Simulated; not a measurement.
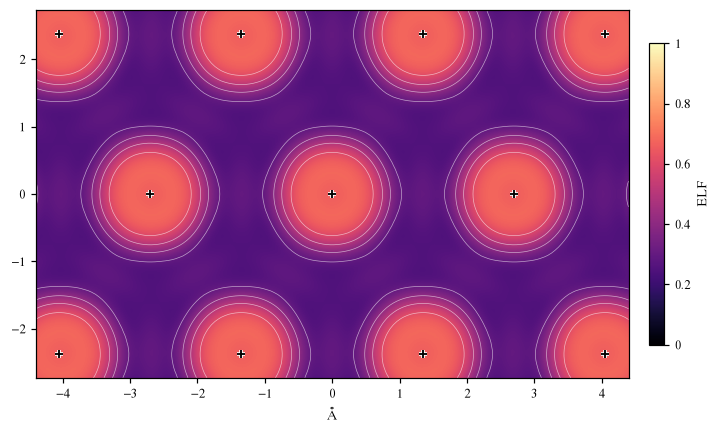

The electron localisation function on a plane through atoms (crosses mark nuclei in the plane).

The calculation used an electronic-structure code, DFT PBEsol, scalar-relativistic, plane waves, PAW.

Candidates:
A. Pt, a = 2.70 Å, b = 2.70 Å, c = 3.92 Å, α = 90.00°, β = 90.00°, γ = 90.00°. Space group I4/mmm; changed on purpose from its base cell (strain -0.025 along x and y, +0.000 along z, atoms carried along); computed pressure about 18 GPa in this cell.
B. SnO, a = 3.36 Å, b = 5.67 Å, c = 4.22 Å, α = 90.00°, β = 90.00°, γ = 90.00°. Space group Pmn2₁; a cell that goes back to a database of computed crystals (as listed there, or changed since), not necessarily the ambient phase; not relaxed (largest force 0.4 eV/Å); computed pressure about −3 GPa in this cell.

### Which candidate gave the map?

Candidate A: Pt on the (011̄) plane of the conventional cell, which holds Pt. Pt–Pt (2.70 Å): the ELF is about 0.30 at the midpoint (no localised pair shows between them).

Of two timed runs behind this (PBEsol single point), the shorter took 8.8 s of wall time and the longer 21 s, on one thread of Arm Neoverse V2 or Intel Xeon Platinum 8259CL (Skylake/Cascade Lake). The hosts were shared, and the program was a development build.
